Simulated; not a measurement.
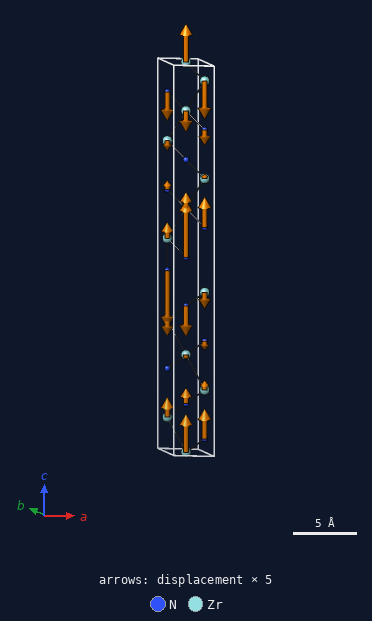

This is a relaxation of an interface cell of composition ZrN. The starting structure is drawn; orange arrows show the displacements (the part carried along by the change of the cell is left out), 5 times their true length.

A ball-and-stick model of the cell of the calculation (origin shifted), seen slightly off an axis.

Case: symmetric tilt boundary Sigma 3 (1 1 1), mirror on a plane, shift [0, 0], species swapped.

All numbers below come from DFT PBE, scalar-relativistic, plane waves, PAW. Settings: plane-wave cutoff 420 eV; k-point mesh 12 × 12 × 1; occupations gaussian; smearing width 0.1 eV; no spin polarisation; cell relaxed at fixed a, b, alpha, beta, gamma; force threshold 0.02 eV/Å; at most 60 steps.

> Which element moves most?

Nitrogen: up to 0.95 Å, against 0.64 Å for zirconium.

> What did the optimiser do to the structure, and how much energy did it gain?

The largest moves relative to the cell, 0.95 Å, are those of N atoms. Largest moves by element: N 0.95 Å, Zr 0.64 Å. Cell: a = b unchanged at 3.249 Å, c 31.833 → 34.530 Å (+8.5 %). Volume +8.5 %. Near-neighbour distances that change, for instance: N–Zr 2.653 → 4.099 Å, N–Zr 2.653 → 4.021 Å, Zr–Zr 2.297 → 3.301 Å, N–Zr 2.297 → 2.027 Å. Bonds break: N–Zr (2.65 → 4.10 Å). Among the angles between lasting bonds that change: Zr–N–Zr 90.0° → 106.5°, Zr–N–Zr 90.0° → 106.4°, Zr–N–Zr 90.0° → 80.5°. Over 15 accepted moves (18 points after the start) the energy falls by 11.307 eV per cell of the calculation. The largest force component goes from 11 to 0.0025 eV/Å. Pressure: 6.72 GPa at the start and 2.55 GPa at the end. The line search rejected the trial step at point 13 of the run, counted from 0. At 2 points the geometry stayed and the basis and grid were re-selected for the new cell (energy shift of 88.1 meV per cell of the calculation at most each time). The run took 17 min on 2 threads of Intel(R) Xeon(R) Platinum 8259CL CPU @ 2.50GHz (Skylake/Cascade Lake), with other jobs on the host, peak memory 1.2 GiB.
